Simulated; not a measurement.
A periodic structure is given below.

```
Rh
1.0
     4.63398    0.00000    0.00000
     0.00000    2.67543    0.00000
     0.00000    0.00000    8.72714
Rh
8
Direct
  0.07932 0.00000 0.47025
  0.33333 0.00000 0.75000
  0.00000 0.00000 0.00000
  0.16667 0.50000 0.25000
  0.57932 0.50000 0.47025
  0.83333 0.50000 0.75000
  0.50000 0.50000 0.00000
  0.66667 0.00000 0.25000
```

Summarise the structure in words.

Answer. The element is rhodium. Symmetry: Cm (No. 8), base-centred monoclinic lattice. The cell holds eight atoms. The bonds build a three-dimensional framework.

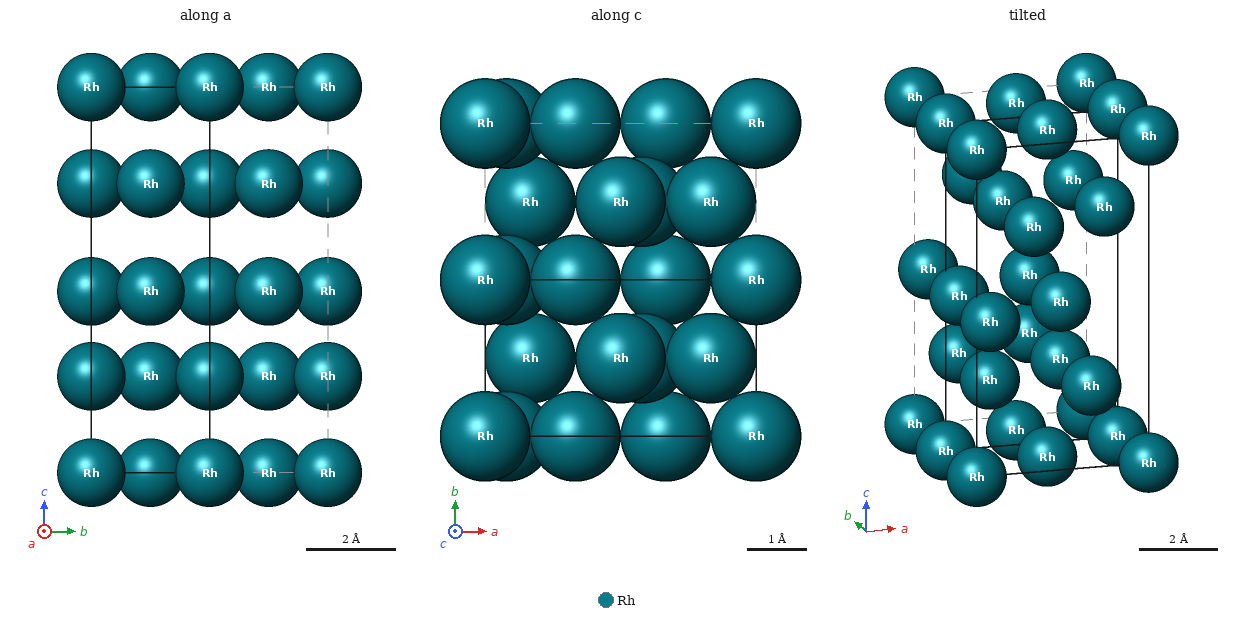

This spheres-only model is shown along the a axis, along the c axis and slightly off an axis. The picture spans 1×2×1 cells, one conventional unit cell being drawn with solid lines. Colours: rhodium blue.

Origin of the cell: a structure listed in the Materials Project. The cell was then strained or its atoms displaced on purpose. It was run through an electronic-structure code as a DFT input.

At this level of theory the cell isn't at rest (compressed, at 8 GPa and force components up to 4.4 eV/Å), so its distances can differ from those at equilibrium, the more so the softer the solid.

Cost: the PBEsol single point behind this (4 atoms in its input) took 3.7 min of wall time on one thread of Intel Xeon at 2.5 GHz (Skylake/Cascade Lake), with a peak memory of 1.5 GiB. The command was `dft run input.yaml --threads 1 --pin off --max-ram 2560MiB --backend cpu --events-out ev --progress --plain --runs-dir out`. The host was shared, and the program was a development build.
